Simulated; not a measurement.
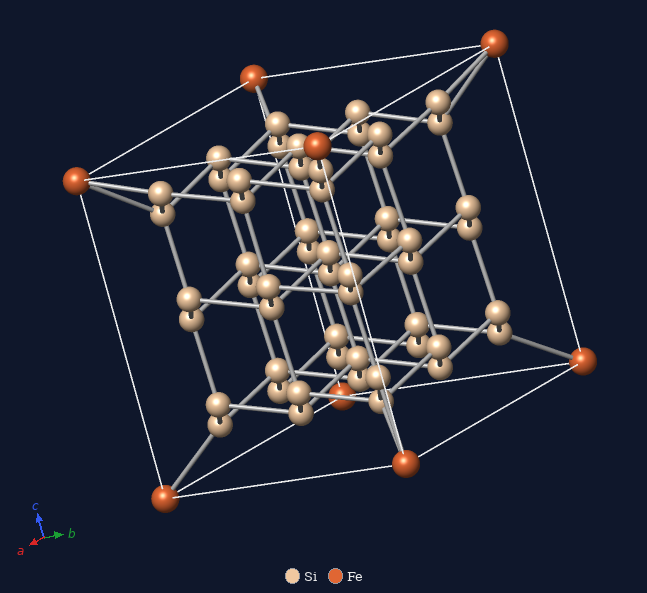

We look at a ball-and-stick model of the crystal slightly off an axis. The simulation cell is outlined; an atom on or near a face, edge or corner is repeated at each equivalent position. Cell: a = 11.604 Å, b = 11.604 Å, c = 11.604 Å, α = 60.00°, β = 60.00°, γ = 60.00°.

The compound is FeSi$_{54}$. Cell content 1 Fe, 54 Si; Z = 1. The coordination shell of Fe holds ten Si at about 2.4 to 2.8 Å. The bonds build a three-dimensional framework.

Provenance: a structure listed in the Materials Project, repeated into a supercell with a point defect put in. Later steps of the study changed the cell or its atoms. A calculation with the program used it as input.

Cost: the PBE path search behind this needed 37 min of wall time on 8 threads of Intel Xeon 6975P-C (Granite Rapids). Shared host; development build.
